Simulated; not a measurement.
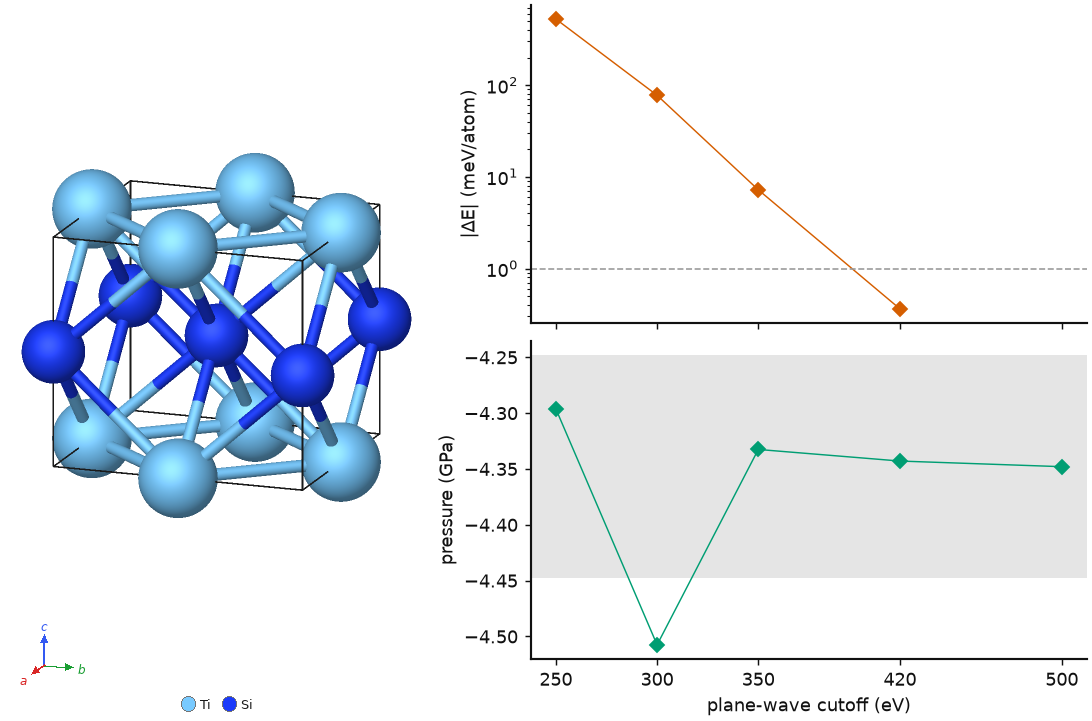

Beside the plot: the structure in its conventional cell.

One cell, run at 5 values of the plane-wave cutoff (density cutoff scaled with it).
- system: TiSi (Cmmm, 2 atoms in the cell)
- method: DFT PBEsol, scalar-relativistic, plane waves, PAW; 16×16×12 k-mesh, Gaussian smearing of 0.1 eV
ΔE is the free energy less its value at the largest setting, 500 eV.
Dashed lines or grey bands mark the tolerance: 1 meV/atom and 0.1 GPa.
The pressure holds the program's Pulay correction for the finite basis; without it, low cutoffs would be much further off.

What is enough for the free energy to 1 meV/atom?

The free energy is within 1 meV/atom of the largest setting's value from 420 eV on. It is off by 530 meV/atom at 250 eV, 77 meV/atom at 300 eV and 7.2 meV/atom at 350 eV (always above it). The smaller bases give higher energies, which fall towards the limit as the basis grows.

How does the pressure behave (tolerance 0.1 GPa)?

The pressure is within 0.1 GPa of the largest setting's value from 350 eV on. The agreement at 250 eV is by chance. It is −4.30 GPa at 250 eV, −4.51 GPa at 300 eV and −4.35 GPa at 500 eV.

Cost: 5 timed runs behind this (PBEsol single point; inputs of 2 atoms) took 1.4 to 3.4 s of wall time each (median 2 s), on 2 threads (processor not recorded). The program was a development build.
